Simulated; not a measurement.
Start from this file.

```cif
data_structure
_symmetry_space_group_name_H-M 'P 1'
_symmetry_Int_Tables_number 1
_cell_length_a 5.0757
_cell_length_b 5.0757
_cell_length_c 16.1565
_cell_angle_alpha 90.000
_cell_angle_beta 90.000
_cell_angle_gamma 90.000
_cell_volume 416.24
loop_
_atom_site_label
_atom_site_type_symbol
_atom_site_fract_x
_atom_site_fract_y
_atom_site_fract_z
_atom_site_occupancy
Ba1 Ba 0.50000 0.50000 0.14126 1
Ba2 Ba 0.00000 0.00000 0.35874 1
Zr1 Zr 0.00000 0.00000 0.00000 1
S1 S 0.00000 0.50000 0.00000 1
S2 S 0.50000 0.00000 0.00000 1
S3 S 0.50000 0.50000 0.33893 1
S4 S 0.00000 0.00000 0.16107 1
Ba3 Ba 0.00000 0.00000 0.64126 1
Ba4 Ba 0.50000 0.50000 0.85874 1
Zr2 Zr 0.50000 0.50000 0.50000 1
S5 S 0.50000 0.00000 0.50000 1
S6 S 0.00000 0.50000 0.50000 1
S7 S 0.00000 0.00000 0.83893 1
S8 S 0.50000 0.50000 0.66107 1
```

### Describe what this structure looks like.

It has the composition Ba$_{2}$ZrS$_{4}$. It is body-centred tetragonal, space group I4/mmm (No. 139). This arrangement goes by the name K₂NiF₄ type. The cell has 14 atoms, namely 4 Ba, 2 Zr, 8 S. The polyhedra are ZrS6 octahedra; they share corners. The Ba atoms are each bonded to nine S at 3.19 to 3.60 Å. About every Zr there are six S in an octahedral arrangement at 2.54 to 2.60 Å. S takes two kinds of site: 4c with four Ba and two Zr in a distorted octahedral arrangement (3.41 Å to Ba, 2.54 Å to Zr); 4e with five Ba and one Zr in a distorted octahedral arrangement (3.19 to 3.60 Å to Ba, 2.60 Å to Zr). With all bonds counted the structure is a three-dimensional framework. Leaving out the bonds to Ba, what remains is ZrS4 layers parallel to (001).

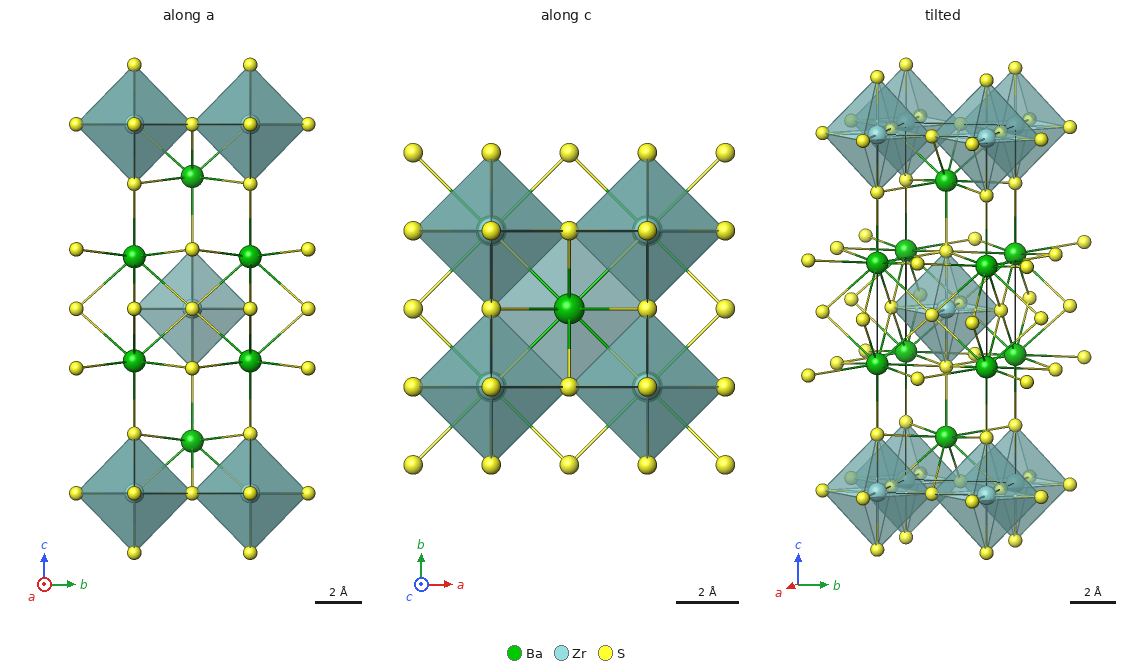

Structure drawing (polyhedral), viewed along the a axis, along the c axis and slightly off an axis. The lines enclose the conventional unit cell; boundary atoms appear with their images. A few atoms beyond the faces are included. Colours: barium green, zirconium light teal, sulfur yellow.

It goes back to a structure listed in the Materials Project. It was relaxed at fixed volume with the program, DFT r2SCAN, scalar-relativistic, plane waves, PAW.

Cost: a run of the r2SCAN fixed-volume relaxation behind this (7 atoms in its input) took 82 s of wall time on 2 threads of Arm Neoverse V2, with a peak memory of 1.2 GiB. The command was `dft run input.yaml --threads 2 --pin off --max-ram 5120MiB --backend cpu --events-out ev --progress --plain --runs-dir out`. The host was shared with other jobs. The program was a development build.
